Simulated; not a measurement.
Given this structure:

```
CELL_PARAMETERS angstrom
3.96815 0.00000 0.00000
0.00000 3.96815 0.00000
0.00000 0.00000 3.96815
ATOMIC_POSITIONS crystal
Y 0.00000 0.00000 0.00000
Pd 0.00000 0.50000 0.50000
Pd 0.50000 0.00000 0.50000
Pd 0.50000 0.50000 0.00000
```

Question: Describe what this structure looks like.

Answer: The material is YPd3. The structure has Pm-3m (No. 221) symmetry and a primitive cubic lattice. The structure type is Cu₃Au (L1₂) type. Counting shared atoms by their share gives 1 Y, 3 Pd, or 4 atoms. Y is coordinated by twelve Pd in a cuboctahedral arrangement at 2.81 Å. Each Pd has eight Pd and four Y in a cuboctahedral arrangement (2.81 Å to Pd, 2.81 Å to Y). The bonds build a three-dimensional framework.

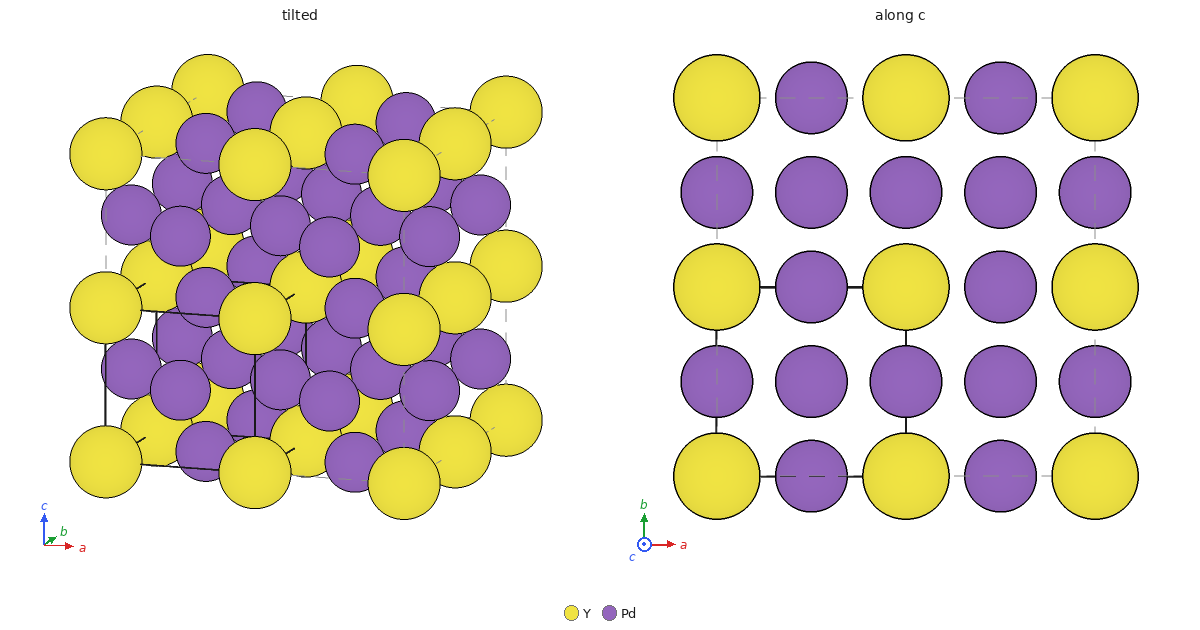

We look at a spheres-only model of the crystal slightly off an axis and along the c axis. The picture spans 2×2×2 cells, one conventional unit cell being drawn with solid lines.

It goes back to a structure based on an entry of the Crystallography Open Database. The cell was then strained or its atoms displaced on purpose. An electronic-structure calculation with the program was run on it.

At this level of theory the run's own cell isn't at rest (compressed, at 16 GPa), so its distances can differ from those at equilibrium, the more so the softer the solid.

The r2SCAN single point behind this (4 atoms in its input) took 12 s (wall time) on one thread of virtual AMD Turin (Zen 5), with a peak memory of 0.57 GiB. Command: `dft run input.yaml --threads 1 --pin off --max-ram 2560MiB --backend cpu --events-out ev --progress --plain --runs-dir out`. The host was shared, and the program was a development build.
